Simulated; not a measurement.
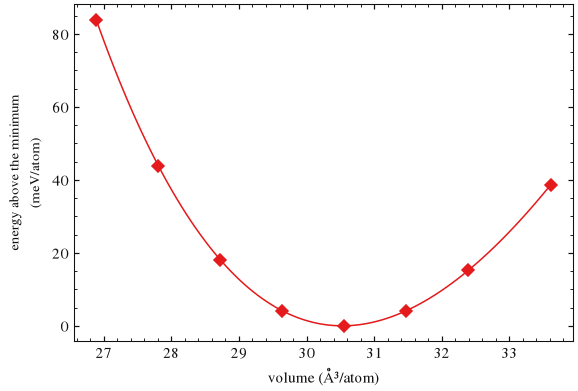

The plot gives the computed energy above the minimum against volume for TlBi₂, space group P6/mmm (No. 191).

The given structure:
```
Tl Bi
1.0
     5.62637    0.00000    0.00000
    -2.81318    4.87258    0.00000
     0.00000    0.00000    3.34380
Tl Bi
1 2
Direct
  0.00000 0.00000 0.00000
  0.66667 0.33333 0.50000
  0.33333 0.66667 0.50000
```

Computed with an electronic-structure code: third-order Birch-Murnaghan fit to density functional energies at scaled volumes of the given relaxed cell, shape and atoms relaxed at each volume (as far as symmetry leaves them free); energies count from the fitted minimum; plane waves with PAW datasets, Γ-centred k mesh. Level: PBEsol, no spin polarisation.

- wave cutoff: 420 eV
- k mesh: 12×12×12
- occupations: Gaussian
- smearing width: 0.1 eV

This calculation gives: equilibrium volume 30.53 Å³/atom and bulk modulus 48.2 GPa.

Now the level changes from PBEsol to r2SCAN. The second calculation uses wave cutoff 500.0 eV. What happens?

The equilibrium volume rises from 30.53 to 31.96 Å³/atom (+4.7 %) and the bulk modulus falls from 48.2 to 43.4 GPa (−10 %).

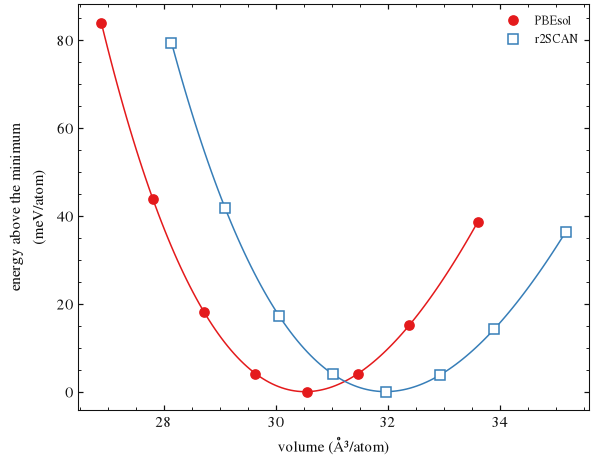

The two results together.

V0 and the bulk modulus come from third-order Birch–Murnaghan fits.

Wall-clock times with 3 atoms in the input, where recorded: r2SCAN fixed-volume relaxation (7 runs), 60 s to 3.1 min each; PBEsol fixed-volume relaxation (7 runs), 64 to 92 s each; PBEsol cell relaxation, 83 s; r2SCAN cell relaxation, 2 min. They ran on one thread of Arm Neoverse V1 or Intel Xeon at 2.5 GHz (Skylake/Cascade Lake). This isn't a like-for-like benchmark. The hosts were shared with other jobs. The program was a development build.
